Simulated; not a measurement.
```
CELL_PARAMETERS angstrom
2.94574 0.00000 0.00000
0.00000 3.42426 0.00000
0.00000 0.00000 8.42417
ATOMIC_POSITIONS crystal
Ti 0.00000 0.00000 0.00000
Ti 0.50000 0.50000 0.50000
Si 0.00000 0.00000 0.67008
Si 0.50000 0.50000 0.17008
Si 0.00000 0.00000 0.32992
Si 0.50000 0.50000 0.82992
```

Space group Immm; a cell that goes back to a database of computed crystals (as listed there, or changed since), not necessarily the ambient phase; computed pressure about −4 GPa in this cell.

Level of theory: Kohn-Sham DFT of a periodic cell, PBEsol, built-in PAW.

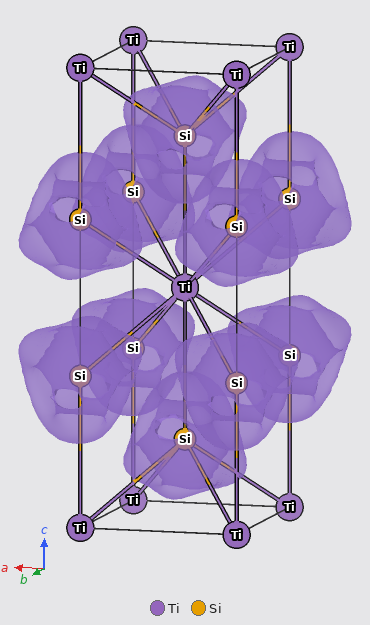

TiSi2. Isosurface of the ELF at 0.65 (purple), seen at an oblique angle. Core shells and regions of very low density are left out. Sticks mark near contacts.

Core electrons are frozen (PAW), and the valence fields are smoothed inside the atomic spheres.

> Identify the bonds, lone pairs and shells in this picture.

The surface consists of four regions wrapped around Si (the valence shell of each), counted in one cell of 6 atoms. Any copies at cell faces, edges or corners count once. Profiles from the grid: Ti–Si (2.67 Å): the ELF peaks at about 0.75 in the valence shell of Si, 0.9 Å from its nucleus, and is about 0.35 at the midpoint. Ti–Si (2.78 Å): the ELF peaks at about 0.80 in the valence shell of Si, 0.9 Å from its nucleus, and is about 0.45 at the midpoint.

> Does the calculation give a band gap?

It is gapless in this calculation (a metal or semimetal).

Time and hardware: a run of the PBEsol band structure behind this (3 atoms in its input) took 16 s on one thread of Intel Xeon at 2.3 GHz, with a peak memory of 0.53 GiB. Command: `dft run input.yaml --threads 1 --pin off --max-ram 3584MiB --backend cpu --events-out ev --progress --plain --runs-dir out`. The host was shared with other jobs. The program was a development build.
